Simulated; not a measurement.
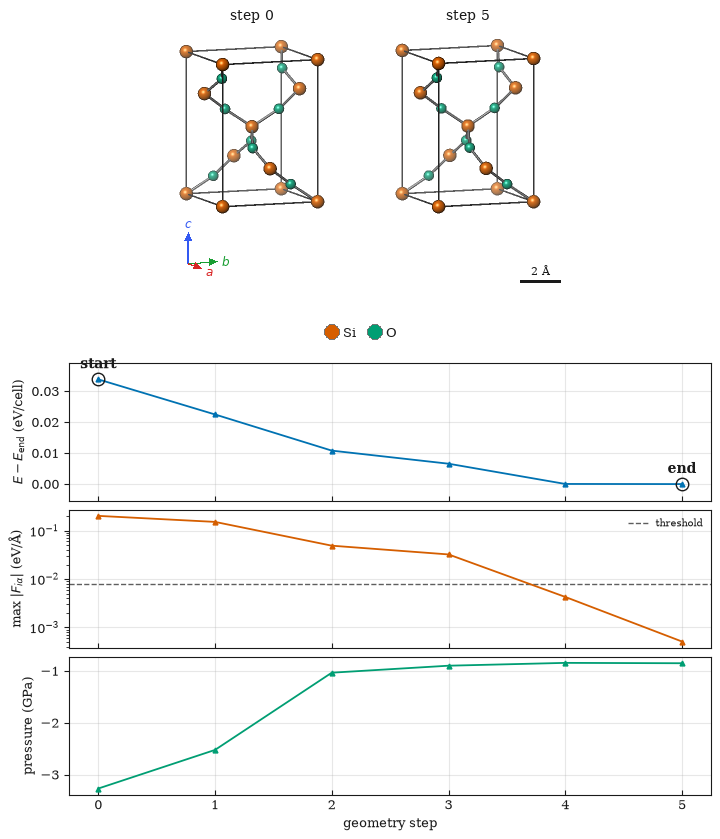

First and last geometry of a relaxation of solid SiO2 (set up in I-42d), with the history of the run. The picture is a ball-and-stick view of the cell of the calculation, seen slightly off an axis.

Case: biaxial strain in the a-b plane of +3.0 %; c and atoms relaxed.

Computed with an electronic-structure code, DFT r2SCAN, scalar-relativistic, plane waves, PAW. Set-up: plane-wave cutoff 500 eV; k-point mesh 6 × 6 × 4; occupations gaussian; smearing width 0.02 eV; no spin polarisation; cell relaxed at fixed a, b, gamma; force threshold 0.008 eV/Å; at most 40 steps.

Q: Read the history and describe the run.

A: The run was cut off at its time limit before it had confirmed the relaxation, so the last structure need not be the relaxed one. The largest moves relative to the cell, 0.055 Å, are those of O atoms. Si stays in place. Cell: a = b unchanged at 5.097 Å, c 7.186 → 7.243 Å (+0.8 %). Volume +0.8 %. Near-neighbour distances that change, for instance: O–Si 1.622 → 1.612 Å. Bond angles that change, for instance: Si–O–Si 147.9° → 151.7°. The space group stays I-42d (No. 122). Over 5 geometry steps the energy falls by 33.8 meV per cell of the calculation. The largest force component goes from 0.2 to 0.00051 eV/Å. The pressure goes from −3.27 to −0.85 GPa.

```csv
step,"E − E(0), meV/atom","largest force component, eV/Å","pressure, GPa","volume, Å³/atom"
0,0.00,0.2031,-3.27,15.559
1,-0.95,0.1524,-2.52,15.514
2,-1.92,0.0491,-1.03,15.454
3,-2.27,0.0323,-0.90,15.497
4,-2.82,0.0043,-0.84,15.656
5,-2.82,0.0005,-0.85,15.683
```

Cost: the r2SCAN cell relaxation behind this (12 atoms in its input) was stopped at its time limit after 3.9 min of wall time on one thread of Arm Neoverse V2, with a peak memory of 0.79 GiB. Launch command: `dft run input.yaml --threads 1 --pin off --max-ram 2560MiB --backend cpu --events-out ev --progress --plain --runs-dir out`. The host was shared with other jobs. The program was a development build.
